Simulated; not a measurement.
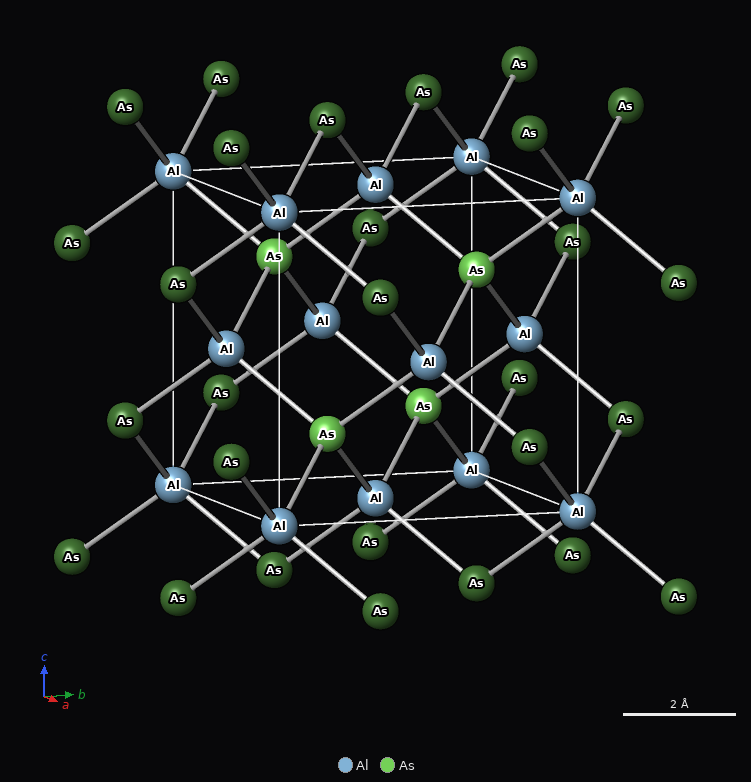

Figure 1. The input geometry (ball-and-stick view of the cell 4 times as large as that of the calculation, set on its symmetry axes, seen slightly off an axis; neighbours outside the cell are drawn fainter).

# Run report: AlAs, GW calculation

AlAs (F-43m, 2 atoms in the cell), computed with G0W0 on PBE, plane waves, PAW, no spin polarisation.

The structure derives from an entry of the Crystallography Open Database. The geometry comes from this level: r2SCAN. It belongs to a series of runs on one base structure; here: bands and screening cutoff.

**Output**
```
Engine: dft, aarch64-unknown-linux-gnu
Pseudopotentials: kind: paw
Pseudopotential: Al, paw, valence charge 3, recommended cutoff 420 eV (normal), Al.paw
Pseudopotential: As, paw, valence charge 15, recommended cutoff 420 eV (normal), As.paw
Functional definition: PBE
  parameter kappa = 0.804
  parameter beta = 0.06672455060314922
  exchange = pbe_x(kappa = kappa, mu = beta*pi^2/3)
  correlation = pbe_c(beta = beta)
Crystal: 2 atoms, lattice volume = 45.761 Å³
Basis set: ecut = 420 eV, 893 PW (Γ)
Bands: 13, of which v1, the nominal top of the filled ones, is band 9 counted from 1 (8 counted from 0)
Symmetry: 24 space group operations
Space group: F-43m (ITA 216), of the structure as read, at distance tolerance 3.6e-5 Å
k-points: 8 of 64 (time reversal used)
Non-local potential: Al, projectors of the file, l = 0: 2, l = 1: 2, l = 2: 1
Non-local potential: As, projectors of the file, l = 0: 2, l = 1: 2, l = 2: 3, l = 3: 1
PAW form: soft (Blöchl's): semilocal exchange-correlation on the pseudo side does not see the compensation charge
PAW one-centre angular grid: Al, 110 points (default); XC on 64 Gauss nodes
PAW one-centre angular grid: As, 590 points (default); XC on 64 Gauss nodes
Initial density: superposition of atomic densities (neutral atoms: chi_scale 0, normalization atom), corrected by the library's trained network
Initial wavefunctions: pseudopotential atomic-orbital guess
Functional: x = pbe(κ = 0.804, μ = 0.2195149727645171), c = pbe(β = 0.06672455060314922)
SCF iter   1: F=—  HF=-5394.493251 eV  |F-HF|=—  |Δ(HF+E_count)|=         —  Δρ=5.27e-4  dr2=4.43e-5  ethr=1.77e-3  ⟨swp⟩=4.8  Hψ=539  notcnv=0  defer=11
preconditioner: auto → none  [insulator: Δε(μ)=1.435 eV  Ē_g=9.785 eV  n_scr=14 (ndim 8)  ℏωp=15.5 eV  f_vac=0.006  ε∞_Penn≈3.5]
SCF iter   2: F=—  HF=-5394.493075 eV  |F-HF|=—  |Δ(HF+E_count)|=   1.76e-4  Δρ=3.59e-4  dr2=2.98e-5  ethr=2.46e-7  ⟨swp⟩=2.0  Hψ=259  notcnv=0  defer=12
SCF iter   3: F=—  HF=-5394.493094 eV  |F-HF|=—  |Δ(HF+E_count)|=   1.86e-5  Δρ=1.71e-4  dr2=6.20e-6  ethr=1.65e-7  ⟨swp⟩=2.0  Hψ=176  notcnv=0  defer=12
SCF iter   4: F=—  HF=-5394.493107 eV  |F-HF|=—  |Δ(HF+E_count)|=   1.27e-5  Δρ=5.30e-5  dr2=3.94e-7  ethr=3.44e-8  ⟨swp⟩=2.1  Hψ=176  notcnv=0  defer=16
SCF iter   5: F=—  HF=-5394.493108 eV  |F-HF|=—  |Δ(HF+E_count)|=   1.28e-6  Δρ=3.11e-5  dr2=2.73e-7  ethr=2.19e-9  ⟨swp⟩=2.0  Hψ=176  notcnv=0  defer=16
SCF iter   6: F=—  HF=-5394.493108 eV  |F-HF|=—  |Δ(HF+E_count)|=   3.31e-7  Δρ=1.68e-5  dr2=7.82e-8  ethr=5.56e-10  ⟨swp⟩=4.2  Hψ=560  notcnv=0
SCF iter   7: F=-5394.493108 eV  HF=-5394.493108 eV  |F-HF|=1.58e-10  |Δ(HF+E_count)|=   9.77e-8  Δρ=3.84e-7  dr2=4.35e-11  ethr=4.34e-10  ⟨swp⟩=3.1  Hψ=249  notcnv=0
SCF 1 converged in 7 iterations: F = -5394.493108 eV  dr2 = 4.35e-11
  greatest PAW one-centre occupation: 0.999 electrons in one spin orbital (limit 2), on the As atom at site 1 (counted from 0), in its partial waves of l = 2
```

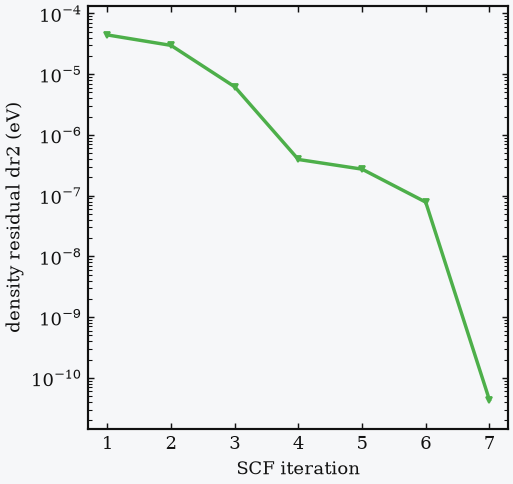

Figure 2. Convergence of the self-consistent field: density residual dr2 against the SCF iteration. The residual falls at every step.

```
NSCF: frozen V_eff on 8 k-points
G₀W₀ screening: q 1/8
G₀W₀ screening: q 2/8 (q-point 5)
G₀W₀ screening: q 3/8 (q-point 6)
G₀W₀ screening: q 4/8 (q-point 2)
G₀W₀ screening: q 5/8 (q-point 4)
G₀W₀ screening: q 6/8 (q-point 8)
G₀W₀ screening: q 7/8 (q-point 3)
G₀W₀ screening: q 8/8 (q-point 7)
G₀W₀ self-energy: k 1/6
G₀W₀ self-energy: k 2/6
G₀W₀ self-energy: k 3/6
G₀W₀ self-energy: k 4/6
G₀W₀ self-energy: k 5/6
G₀W₀ self-energy: k 6/6
NSCF: frozen V_eff on 1 k-points
SCF converged after 7 iterations
Free energy (F): -5394.493108 eV
Harris-Foulkes:  -5394.493108 eV  (|F-HF|=1.58e-10)
Internal energy: -5394.493108 eV  (E = F + TS)
E sigma→0 (E₀):  -5394.493108 eV
Fermi energy:    6.308041 eV
--- Per-component energies (eV) ---
  E_band       = -266.660494
  E_kinetic    = 126.973129
  E_local      = -2121.921194  (includes V_loc(G=0)·N_el)
  E_nonlocal   = -659.995272
  E_hartree    = 1134.642386
  E_xc         = -119.049982
  E_vxc        = -108.388123  (∫ρ·V_xc dr)
  E_paw        = -2303.179439  (= ΣΔE_a)
  E_vpaw       = 227.386107  (= ΣTr[D̂ρ^β])
  E_aug_tail   = 0.000006  (compensation charges beyond the density's cutoff)
  E_ewald      = -1451.962742
  E_smearing   = -0.000000  (= −TS)
  E_closure    = 0.000000  (closes the sum)
  Σ components = -5394.493108   (vs F -5394.493108, Δ=0.00e0)
--- Band table (eV; the first three rows and the last of 8) ---
  k-point 0: bands = ["-28.0124", "-28.0124", "-28.0124", "-28.0022", "-28.0022", "-5.5054", "6.3080", "6.3080", "6.3080", "8.2841", "10.5681", "10.5681", "10.5681"]
  k-point 1: bands = ["-28.0123", "-28.0120", "-28.0120", "-28.0021", "-28.0021", "-4.9342", "2.9351", "5.8325", "5.8325", "8.8759", "11.1898", "11.1898", "12.7042"]
  k-point 2: bands = ["-28.0122", "-28.0116", "-28.0116", "-28.0020", "-28.0020", "-4.1029", "0.7715", "5.4888", "5.4888", "8.4058", "10.9667", "10.9667", "14.0337"]
  k-point 7: bands = ["-28.0121", "-28.0117", "-28.0106", "-28.0024", "-28.0017", "-3.5286", "1.2363", "3.1627", "3.5106", "10.6204", "11.8970", "11.9656", "12.3467"]
--- G₀W₀: contour deformation, 7 samples at zero and on the imaginary axis and 2 off it, 64 q-points, 316 empty bands' worth ---
  eigenvalues of the whole cell's RPA ε∞ on this k-mesh (on a slab, of 1 + 4πα/V) = 14.5831, 14.5831, 14.5831; static W/v taken at q = 0 is 0.068573
  bands read: the sum over 325 bands ends inside a degenerate multiplet in 3 slots, whose members it reads at an even weight; the widest, k=0: bands 325 to 327 (counted from 1) at 1/3 each
  gw.qp_kpoints: band_edges: 6 of 8 stored k-points solved, in 1 pass; an edge of the gap read off the rows below is read off those points alone
    valence top: of the k-points left out ik 5 came nearest to being solved in a further pass, in band 9 (counted from 1, as in the quasiparticle table): it holds the edge there only if its correction is more favourable than any solved in that band by at least 0.892 eV; those differ by 0.051 eV
    conduction bottom: of the k-points left out ik 5 came nearest to being solved in a further pass, in band 10 (counted from 1, as in the quasiparticle table): it holds the edge there only if its correction is more favourable than any solved in that band by at least 1.933 eV; those differ by 0.291 eV
    ik  band        ε_KS         Σx   Σc(E_QP)       V_xc       Z   E_QP_lin       E_QP  E_QP is
     0     8      6.3080   -15.9476     1.2614   -13.9117  0.7684     5.5257     5.5336  root
     0     9      6.3080   -15.9476     1.2614   -13.9117  0.7684     5.5257     5.5336  root
     0    10      8.2841    -9.3235    -4.2565   -13.7884  0.7792     8.4930     8.4925  root
     0    11     10.5681    -6.5570    -4.4691   -11.1574  0.7622    10.6996    10.6993  root
     1     8      5.8325   -15.7730     1.3881   -13.6058  0.7647     5.0448     5.0533  root
     1     9      5.8325   -15.7730     1.3881   -13.6058  0.7647     5.0448     5.0533  root
     1    10      8.8759    -7.8245    -4.1905   -12.1548  0.7766     9.0161     9.0157  root
     1    11     11.1898    -6.3153    -4.6468   -11.0731  0.7536    11.3011    11.3009  root
     2     8      5.4888   -15.8185     1.5398   -13.4839  0.7613     4.6845     4.6939  root
     2     9      5.4888   -15.8185     1.5398   -13.4839  0.7613     4.6845     4.6939  root
     2    10      8.4058    -7.7792    -4.0493   -11.9443  0.7798     8.5218     8.5216  root
     2    11     10.9667    -5.7102    -4.5345   -10.3250  0.7618    11.0471    11.0469  root
     3     8      4.9768   -15.3894     1.6606   -12.9309  0.7570     4.1684     4.1790  root
     3     9      4.9768   -15.3894     1.6606   -12.9309  0.7570     4.1684     4.1790  root
     3    10      8.8769    -6.0718    -4.0412   -10.1296  0.7788     8.8935     8.8935  root
     3    11     10.0510    -6.7253    -4.3336   -11.1178  0.7722    10.1099    10.1098  root
     4     8      3.6016   -14.8552     2.0601   -12.0078  0.7385     2.8005     2.8144  root
     4     9      4.7063   -15.4688     1.7893   -12.8696  0.7535     3.8849     3.8964  root
     4    10      8.8555    -5.9554    -4.0405    -9.9888  0.7810     8.8485     8.8485  root
     4    11     11.4443    -6.8121    -4.6266   -11.4820  0.7537    11.4876    11.4876  root
     6     8      4.1525   -15.4387     2.0317   -12.5815  0.7458     3.3130     3.3271  root
     6     9      4.1525   -15.4387     2.0317   -12.5815  0.7458     3.3130     3.3271  root
     6    10      7.7442    -5.3435    -3.8101    -9.0706  0.7873     7.6613     7.6612  root
     6    11      8.5909    -6.3777    -3.8838   -10.2735  0.7839     8.6028     8.6028  root
```

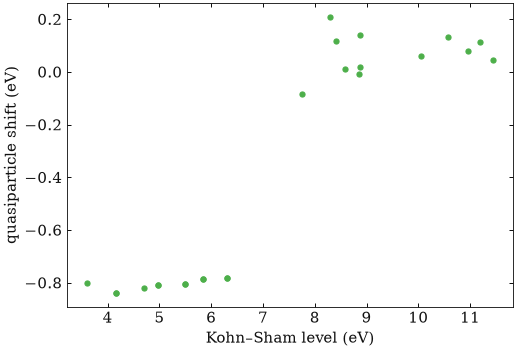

Figure 3. Quasiparticle corrections (linearised) against the Kohn–Sham levels, for the bands and k-points computed. On this mesh the gap goes from 1.44 to 2.13 eV.

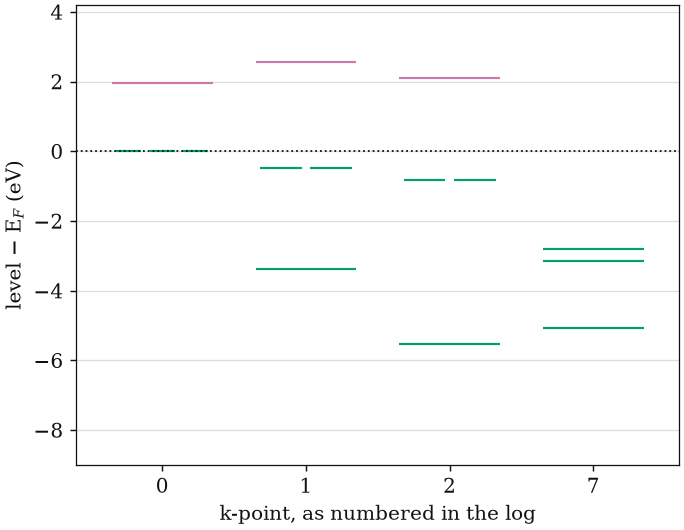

Figure 4. Kohn–Sham levels near the Fermi level (dotted) at the few k-points that the log prints; levels within 0.02 eV of each other stand side by side. Among these points the highest filled and lowest empty levels are 1.98 eV apart; the gap on the full mesh, 1.44 eV, has an edge at a point that isn't printed.

This output came from the following input.

**Input**
```yaml
crystal:
  lattice:
    - [0.0, 2.8389251756, 2.8389251756]
    - [2.8389251756, 0.0, 2.8389251756]
    - [2.8389251756, 2.8389251756, 0.0]
  atoms:
    - { symbol: Al, position: [0.0, 0.0, 0.0] }
    - { symbol: As, position: [0.25, 0.25, 0.25] }
kpoints:
  mp_grid: { grid: [4, 4, 4] }
hamiltonian:
  xc: pbe
scf:
  occupations: { method: fixed }
gw:
  n_empty_bands: 316
  ecut_chi: 210
  qp_bands: [v2, c2]
  qp_kpoints: band_edges
  screening: { model: contour_deformation }
```

Command:
```bash
dft run input.yaml --threads 4 --pin off --max-ram 5529MiB --backend cpu --events-out ev --progress --plain --runs-dir out
```

**Key numbers**

| quantity | value |
| --- | --- |
| outcome | converged |
| space group (tolerance 0.01 Å) | F-43m (216) |
| electrons treated | 18 |
| free energy | −5394.4931 eV |
| Fermi energy | 6.308 eV |
| gap on the k-point mesh | 1.44 eV |
| quasiparticle gap on the mesh | 2.13 eV |
| hardware | 4 threads of Arm Neoverse V1, 24 GiB of memory available, shared host |
| wall time | 45 s (CPU time 2.8 min) |
| peak memory | 0.81 GiB |

**Remarks**

The GW levels are not extrapolated in basis or mesh.
